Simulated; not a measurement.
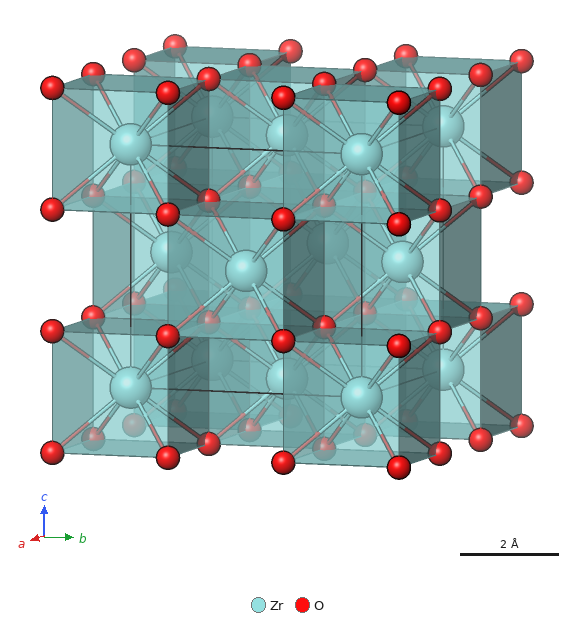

**Figure 1.** The structure (polyhedral view of the cell 4 times as large as that of the calculation, set on its symmetry axes, seen slightly off an axis; polyhedra are completed across the faces of the cell).

Single-point calculation, with input and output: ZrO$_{2}$

The run: single-point calculation of ZrO$_{2}$ (Fm-3m, 3 atoms in the cell). Method and program: DFT, LDA, PAW with the program's default frozen-core files, scalar-relativistic; levels at fixed fractional wave vectors of a strained or displaced cell, no spin polarisation.

The structure derives from an entry of the Crystallography Open Database. It belongs to a series of runs on one base structure; here: unstrained, PAW files.

**The input**
```yaml
crystal:
  lattice:
    - [0.0, 2.51311601187, 2.51311601187]
    - [2.51311601187, 0.0, 2.51311601187]
    - [2.51311601187, 2.51311601187, 0.0]
  atoms:
    - { symbol: Zr, position: [0.0, 0.0, 0.0] }
    - { symbol: O, position: [0.25, 0.25, 0.25] }
    - { symbol: O, position: [0.75, 0.75, 0.75] }
kpoints:
  mp_grid: { grid: [8, 8, 8] }
scf:
  occupations: { method: fixed }
  convergence: { dr2_threshold: 1.0e-10 }
hamiltonian:
  xc: lda
  pseudopotentials: { kind: paw }
output:
  forces: true
  stress: true
  eigenstates:
    kpoints:
      - [0.0, 0.0, 0.0]
      - [0.0, -0.5, -0.5]
      - [-0.5, 0.0, -0.5]
      - [-0.5, -0.5, 0.0]
      - [0.0, -0.245971248, 0.245971242]
      - [-0.245971248, 0.0, 0.245971242]
      - [-0.245971248, 0.245971242, 0.0]
      - [-0.245971248, -0.49194249, -0.245971248]
      - [-0.245971248, -0.245971248, -0.49194249]
      - [-0.49194249, -0.245971248, -0.245971248]
      - [-0.5, 0.0, 0.0]
      - [0.0, -0.5, 0.0]
      - [0.0, 0.0, -0.5]
      - [-0.5, -0.5, -0.5]
  eigenvalues: true
```

Run on 2 threads of Intel Xeon (Sapphire Rapids), 16 GiB of memory available, shared host.

Command:
```bash
dft run input.yaml --threads 2 --pin off --max-ram 6144MiB --backend cpu --events-out ev --progress --plain --runs-dir out
```

**Log**
```
Engine: dft, x86_64-unknown-linux-gnu
Pseudopotentials: kind: paw
Pseudopotential: Zr, paw, valence charge 12, recommended cutoff 420 eV (normal), Zr.paw
Pseudopotential: O, paw, valence charge 6, recommended cutoff 420 eV (normal), O.paw
Functional definition: SPW92
  exchange = slater_x
  correlation = pw_c
Crystal: 3 atoms, lattice volume = 31.744 Å³
Basis set: ecut = 420 eV, 609 PW (Γ)
Bands: 16, of which v1, the nominal top of the filled ones, is band 12 counted from 1 (11 counted from 0)
Symmetry: 48 space group operations
Space group: Fm-3m (ITA 225), of the structure as read, at distance tolerance 3.2e-5 Å
k-points: 29 of 512
Non-local potential: Zr, projectors of the file, l = 0: 3, l = 1: 2, l = 2: 2, l = 3: 2
Non-local potential: O, projectors of the file, l = 0: 2, l = 1: 2, l = 2: 1
PAW form: soft (Blöchl's): semilocal exchange-correlation on the pseudo side does not see the compensation charge
PAW frozen core: Zr, regenerated for the run's functional, and the local potential with it (the file was generated under x = pbe(κ = 0.804, μ = 0.2195149727645171), c = pbe(β = 0.06672455060314922))
PAW frozen core: O, regenerated for the run's functional, and the local potential with it (the file was generated under x = pbe(κ = 0.804, μ = 0.2195149727645171), c = pbe(β = 0.06672455060314922))
PAW one-centre angular grid: Zr, 590 points (default); XC on 64 Gauss nodes
PAW one-centre angular grid: O, 110 points (default); XC on 64 Gauss nodes
Initial density: superposition of atomic densities (neutral atoms: chi_scale 0, normalization atom), corrected by the library's trained network
Initial wavefunctions: pseudopotential atomic-orbital guess
Functional: x = slater, c = lda
SCF iter   1: F=—  HF=-5193.570332 eV  |F-HF|=—  |Δ(HF+E_count)|=         —  Δρ=1.68e-2  dr2=7.82e-2  ethr=1.77e-3  ⟨swp⟩=4.0  Hψ=2028  notcnv=0  defer=57
preconditioner: auto → none  [insulator: Δε(μ)=3.124 eV  Ē_g=17.317 eV  n_scr=14 (ndim 8)  ℏωp=30.9 eV  f_vac=0.020  ε∞_Penn≈4.2]
SCF iter   2: F=—  HF=-5193.560943 eV  |F-HF|=—  |Δ(HF+E_count)|=   9.39e-3  Δρ=1.25e-2  dr2=3.83e-2  ethr=3.26e-4  ⟨swp⟩=2.0  Hψ=969  notcnv=0  defer=58
SCF iter   3: F=—  HF=-5193.550579 eV  |F-HF|=—  |Δ(HF+E_count)|=   1.04e-2  Δρ=2.42e-3  dr2=7.66e-4  ethr=1.60e-4  ⟨swp⟩=2.0  Hψ=701  notcnv=0  defer=58
SCF iter   4: F=—  HF=-5193.550366 eV  |F-HF|=—  |Δ(HF+E_count)|=   2.13e-4  Δρ=3.43e-4  dr2=1.48e-5  ethr=3.19e-6  ⟨swp⟩=2.3  Hψ=771  notcnv=0  defer=58
SCF iter   5: F=—  HF=-5193.550362 eV  |F-HF|=—  |Δ(HF+E_count)|=   3.49e-6  Δρ=2.43e-5  dr2=8.45e-8  ethr=6.18e-8  ⟨swp⟩=2.7  Hψ=709  notcnv=0
SCF iter   6: F=—  HF=-5193.550365 eV  |F-HF|=—  |Δ(HF+E_count)|=   2.17e-6  Δρ=5.42e-6  dr2=4.34e-9  ethr=3.52e-10  ⟨swp⟩=2.0  Hψ=764  notcnv=0
SCF iter   7: F=-5193.550365 eV  HF=-5193.550365 eV  |F-HF|=4.00e-11  |Δ(HF+E_count)|=  5.56e-10  Δρ=6.31e-7  dr2=6.56e-11  ethr=1.00e-12  ⟨swp⟩=4.7  Hψ=2438  notcnv=0
SCF 1 converged in 7 iterations: F = -5193.550365 eV  dr2 = 6.56e-11
  greatest PAW one-centre occupation: 0.997 electrons in one spin orbital (limit 2), on the Zr atom at site 0 (counted from 0), in its partial waves of l = 0
NSCF: frozen V_eff on 14 k-points
SCF converged after 7 iterations
Free energy (F): -5193.550365 eV
Harris-Foulkes:  -5193.550365 eV  (|F-HF|=4.00e-11)
Internal energy: -5193.550365 eV  (E = F + TS)
E sigma→0 (E₀):  -5193.550365 eV
Fermi energy:    12.412193 eV
--- Per-component energies (eV) ---
  E_band       = -52.788723
  E_kinetic    = 688.461385
  E_local      = -1114.137433  (includes V_loc(G=0)·N_el)
  E_nonlocal   = 179.284308
  E_hartree    = 365.332151
  E_xc         = -308.819809
  E_vxc        = -381.422224  (∫ρ·V_xc dr)
  E_paw        = -3142.416372  (= ΣΔE_a)
  E_vpaw       = -155.644237  (= ΣTr[D̂ρ^β])
  E_aug_tail   = 0.005092  (compensation charges beyond the density's cutoff)
  E_ewald      = -1861.823930
  E_core_change = 0.564244  (= ΣΔE_core)
  E_smearing   = -0.000000  (= −TS)
  E_closure    = 0.000000  (closes the sum)
  Σ components = -5193.550365   (vs F -5193.550365, Δ=0.00e0)
--- Forces (eV/Å), atoms counted from 1 ---
  atom   1  Zr    -0.00000000     0.00000000     0.00000000
  atom   2  O      0.00000000    -0.00000000    -0.00000000
  atom   3  O      0.00000000     0.00000000     0.00000000
  max |Σ_I F_I| component: 4.34e-18 eV/Å
--- Stress (GPa, compression-positive) ---
       -0.009036      -0.000000       0.000000
       -0.000000      -0.009036      -0.000000
       -0.000000       0.000000      -0.009036
  P = ⅓ Tr σ = -0.0090 GPa (-0.090 kbar)
--- Band table (eV; the first three rows and the last of 29) ---
  k-point 0: bands = ["-35.2932", "-13.1794", "-13.1794", "-13.1794", "-5.7157", "-2.8965", "6.9093", "6.9093", "6.9093", "11.8571", "11.8571", "11.8571", "15.7603", "15.7603", "19.0703", "22.2685"]
  k-point 1: bands = ["-35.2846", "-13.3166", "-13.1921", "-13.1921", "-5.4663", "-3.0769", "7.0683", "7.0683", "7.3683", "11.4823", "11.5545", "11.5545", "16.0800", "16.0800", "19.5366", "21.6929"]
  k-point 2: bands = ["-35.2637", "-13.6214", "-13.2223", "-13.2223", "-4.9441", "-3.3814", "7.4551", "7.4551", "8.4301", "10.7362", "11.0410", "11.0410", "16.5339", "16.5339", "19.4030", "21.5520"]
  k-point 28: bands = ["-35.2144", "-13.7460", "-13.7460", "-13.3978", "-3.7549", "-3.7549", "7.4282", "7.5353", "9.9509", "9.9509", "10.9791", "12.1984", "16.9199", "17.0956", "19.0534", "19.0534"]
```

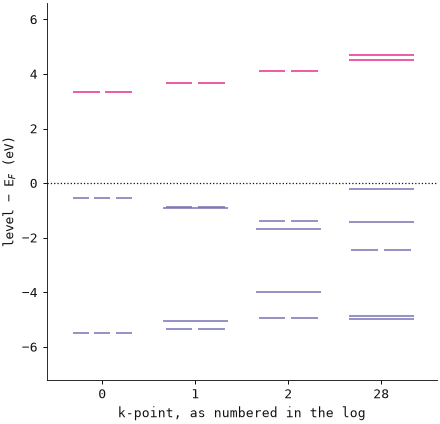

**Figure 2.** Kohn–Sham levels near the Fermi level (dotted) at the few k-points that the log prints; levels within 0.02 eV of each other stand side by side. Among these points the highest filled and lowest empty levels are 3.56 eV apart; the gap on the full mesh, 3.35 eV, has an edge at a point that isn't printed.

**Results in brief**

```tsv
quantity	value
outcome	converged
space group (tolerance 0.01 Å)	Fm-3m (225)
electrons treated	24
free energy	−5193.5504 eV
Fermi energy	12.412 eV
gap on the k-point mesh	3.35 eV
pressure	−0.01 GPa
largest force (length of the vector)	under 0.001 eV/Å
wall time	0.67 s (CPU time 1.1 s)
peak memory	0.34 GiB
```
